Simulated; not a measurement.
System: LaI.

```
La I
1.0
     3.98651    0.00000    0.00000
    -1.99325    3.45242    0.00000
     0.00000    0.00000    9.67859
La I
2 2
Cartesian
  0.0000 0.0000 0.0000
  0.0000 0.0000 4.8393
  0.0000 2.3016 2.4196
  1.9933 1.1508 7.2589
```

Space group P6₃/mmc.

All numbers below come from DFT PBE, scalar-relativistic, plane waves, PAW.

What can the converged valence pseudo-density and electron localisation function tell about the bonding?

La–I (3.34 Å): ρ is about 0.15 e/Å³ halfway; the ELF is about 0.15 at the midpoint (no shared electron pair shows on this line).

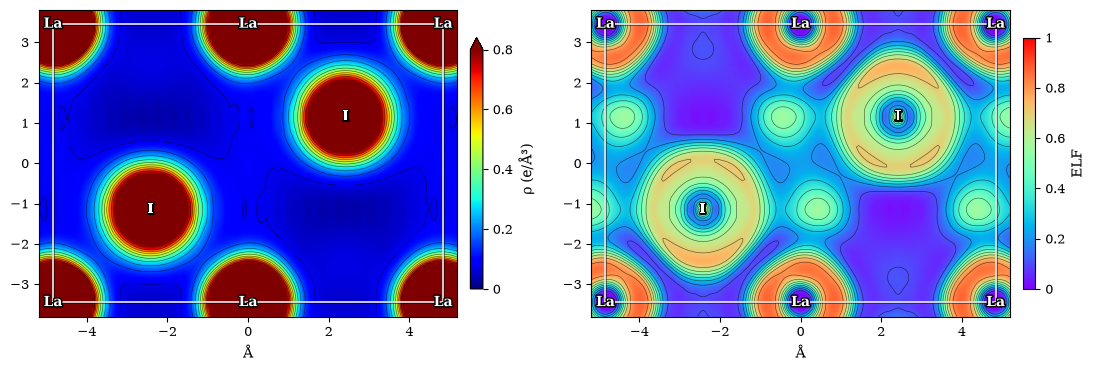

Computed valence pseudo-density and electron localisation function on the (110) plane of the conventional cell, in this order. 

In a PAW calculation such maps are meaningful between the atoms, not at the nuclei.

Run time: the PBE cell relaxation behind this (4 atoms in its input) needed 8.4 s on 8 threads of Intel Xeon Platinum 8259CL (Skylake/Cascade Lake), with a peak memory of 0.76 GiB. The host was shared, so the time is rough. The program was a development build.
